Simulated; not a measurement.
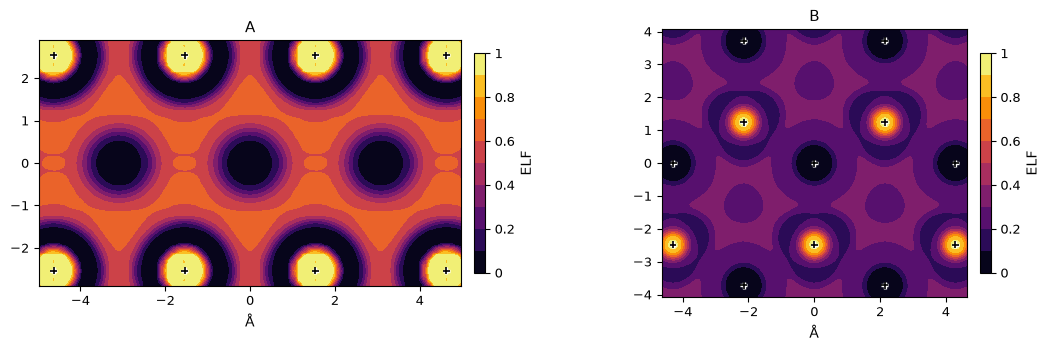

The electron localisation function of 2 systems, each on a plane through atoms (crosses mark nuclei in the plane).

These are results of an electronic-structure code, DFT r2SCAN, scalar-relativistic, plane waves, PAW, not measurements.

System 1: Li, the (100) plane of the conventional cell. Space group P6₃/mmc.

```
CELL_PARAMETERS angstrom
3.08716 0.00000 0.00000
-1.54358 2.67356 0.00000
0.00000 0.00000 5.08045
ATOMIC_POSITIONS crystal
Li 0.33333 0.66667 0.25000
Li 0.66667 0.33333 0.75000
```

System 2: InCu$_{2}$, the (001) plane of the conventional cell. Space group P6₃/mmc; computed pressure about 9 GPa in this cell; computed without spin polarisation.

```cif
data_structure
_symmetry_space_group_name_H-M 'P 1'
_symmetry_Int_Tables_number 1
_cell_length_a 4.2943
_cell_length_b 4.2943
_cell_length_c 5.2328
_cell_angle_alpha 90.000
_cell_angle_beta 90.000
_cell_angle_gamma 120.000
_cell_volume 83.57
loop_
_atom_site_label
_atom_site_type_symbol
_atom_site_fract_x
_atom_site_fract_y
_atom_site_fract_z
_atom_site_occupancy
In1 In 0.33333 0.66667 0.75000 1
In2 In 0.66667 0.33333 0.25000 1
Cu1 Cu 0.33333 0.66667 0.25000 1
Cu2 Cu 0.66667 0.33333 0.75000 1
Cu3 Cu 0.00000 0.00000 0.00000 1
Cu4 Cu 0.00000 0.00000 0.50000 1
```

Which map belongs to which system?

Panel A is system 1, Li: the plane holds Li. Li–Li (3.09 Å): the ELF reaches about 0.55 near the midpoint. Panel B is system 2, InCu$_{2}$: the plane holds In and Cu. In–Cu (2.48 Å): the ELF is about 0.25 at the midpoint (no shared electron pair shows on this line).

Wall-clock times: r2SCAN cell relaxation (2 atoms), 28 s on one thread of Arm Neoverse V1; r2SCAN single point (6 atoms), 56 s on one thread of Intel Xeon Platinum 8259CL (Skylake/Cascade Lake). Launch command: `dft run input.yaml --threads 1 --pin off --max-ram 2560MiB --backend cpu --events-out ev --progress --plain --runs-dir out`. The times give a sense of scale, and aren't a controlled comparison. The hosts were shared, so the times are rough. The program was a development build.
